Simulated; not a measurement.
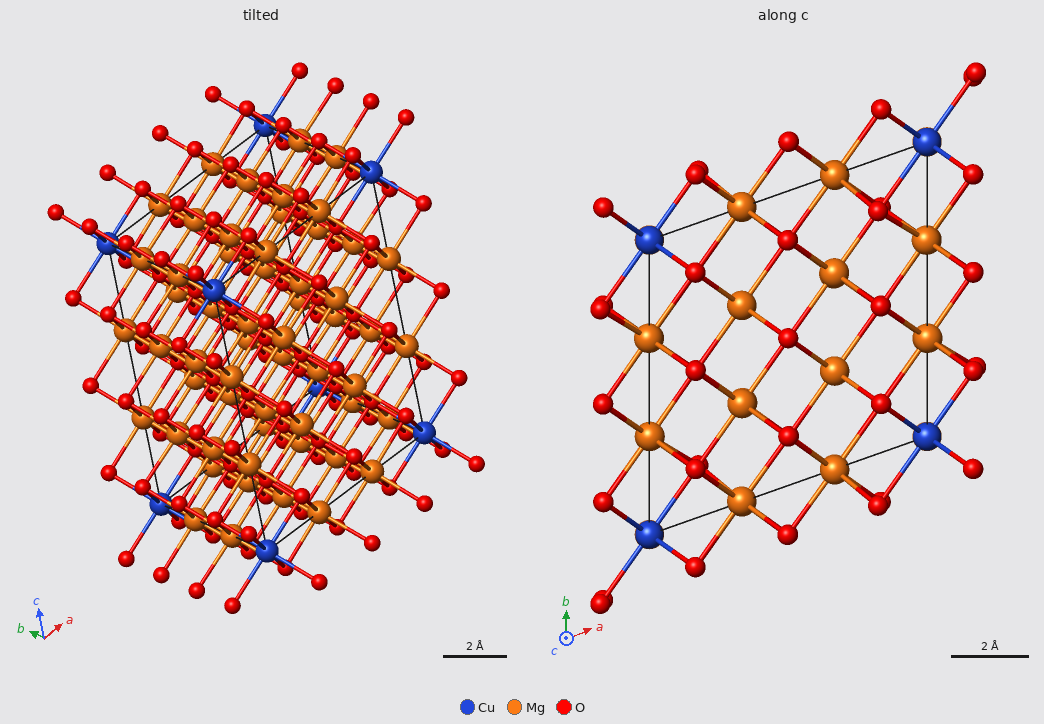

Drawn in the ball-and-stick manner and seen slightly off an axis and along the c axis. The simulation cell is outlined; an atom on or near a face, edge or corner is repeated at each equivalent position. Some neighbours outside the box are added.

The composition is Mg26CuO27.

Q: How is Mg coordinated?

A: Each Mg has six O in an octahedral arrangement at about 2.0 to 2.1 Å.

Q: How many neighbours does Cu have, and of what kind?

A: Six O in a distorted octahedral arrangement at about 2.1 to 2.2 Å.

Q: How far does the bonding extend?

A: The bonds build a three-dimensional framework.

It goes back to a structure as deposited in the Crystallography Open Database, repeated into a supercell with a point defect put in. The atoms were relaxed in a fixed cell with DFT, PBE, plane-wave PAW, scalar-relativistic.

At this level of theory the cell isn't at rest (compressed, at 4 GPa), so its distances can differ from those at equilibrium, the more so the softer the solid.

Timing: a run of the calculation behind this (54 atoms in its input) took 16 min of wall time on 4 threads of Arm Neoverse V2, with a peak memory of 4.3 GiB. The host was shared, and the program was a development build.
